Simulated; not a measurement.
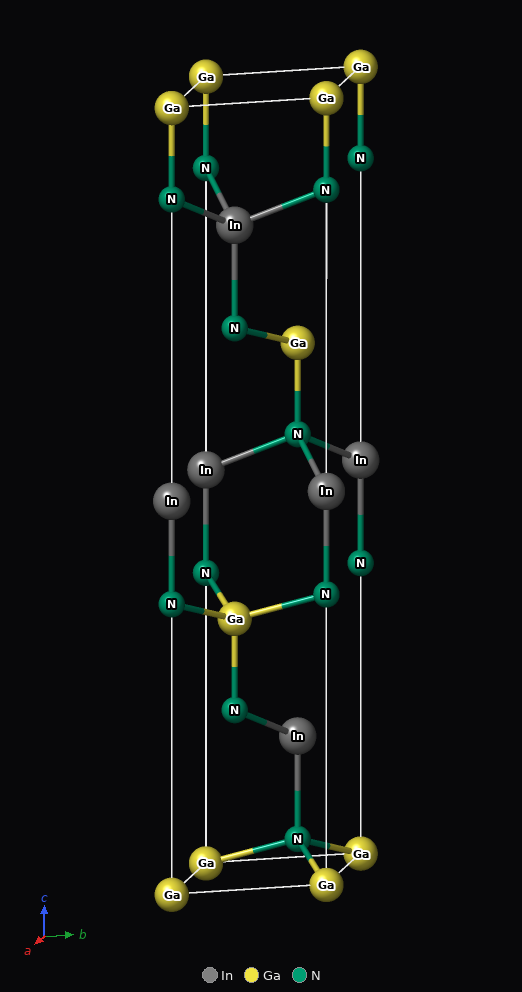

A ball-and-stick rendering, viewed slightly off an axis. The lines enclose the conventional unit cell; boundary atoms appear with their images.

**Formula?**

InGaN2. The cell holds 3 In, 3 Ga, 6 N, counting shared atoms by their share.

**Lattice type?**

Rhombohedral (trigonal R) lattice; the crystal system is trigonal.

**Which space group does it belong to?**

R3m (No. 160), with In on 3a, Ga on 3a, N on 3a and N on 3a.

**Give the coordination environment of Ga.**

Four N in a tetrahedral arrangement.

**Which atoms are bonded to In?**

Each In has four N in a tetrahedral arrangement.

Provenance: a structure listed in the Materials Project, with elements exchanged, so it need not be a known form of the compound. The picture shows the end point of a geometry optimisation with the program, DFT PBEsol, scalar-relativistic, plane waves, PAW.

The PBEsol cell relaxation behind this (4 atoms in its input) took 73 s on one thread of Arm Neoverse V2, with a peak memory of 0.53 GiB. The host was shared, and the program was a development build.
